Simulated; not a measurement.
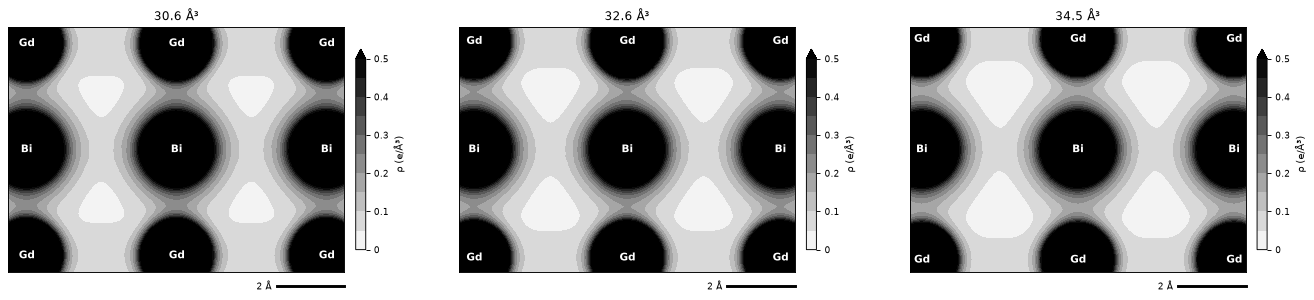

GdBi. The valence electron density of cells scaled evenly to different volumes (given per atom above each panel), on the (011̄) plane of each (indices in the axes of the cell below), at one length scale and on one colour scale.

A structure from a database of computed crystals, not necessarily the ambient phase; spin-polarised.

Level of theory: Kohn-Sham DFT of a periodic cell, PBE, built-in PAW.

The density is the valence pseudo-density of a PAW calculation; it isn't the true density close to the nuclei.

The largest cell:

```
CELL_PARAMETERS angstrom
0.00000 3.25680 3.25680
3.25680 0.00000 3.25680
3.25680 3.25680 0.00000
ATOMIC_POSITIONS crystal
Bi 0.50000 0.50000 0.50000
Gd 0.00000 0.00000 0.00000
```

| volume (Å³/atom) | Gd–Bi contact in the plane (Å) | ρ at its midpoint (e/Å³) | pressure (GPa) | largest moment (μB) | 
| --- | --- | --- | --- | --- |
| 30.63 | 3.129 | 0.227 | 4.0 | 6.95 | 
| 31.94 | 3.173 | ? | ? | ? | 
| 32.59 | 3.194 | 0.208 | 0.4 | 6.95 | 
| 34.54 | 3.257 | 0.192 | −2.2 | 6.94 | 

What values belong in the row with question marks?

Answer. Over the known rows ln ρ falls by 1.31 per Å of Gd–Bi distance (a least-squares line), which gives 0.214 e/Å³ at 3.173 Å; the calculation gives 0.214 e/Å³. For the pressure, a straight line in volume between the neighbouring rows gives 1.6 GPa; the calculation gives 1.5. For the largest moment, a straight line in volume between the neighbouring rows gives 6.95 μB; the calculation gives 6.95.

Time and hardware: 4 timed runs behind this (PBE single point; inputs of 2 atoms) took 3.9 to 5.3 s of wall time each, on 2 threads of Arm Neoverse V1. Launch command: `dft run input.yaml --threads 2 --pin off --max-ram 5120MiB --backend cpu --events-out ev --progress --plain --runs-dir out`. The hosts were shared with other jobs. The program was a development build.
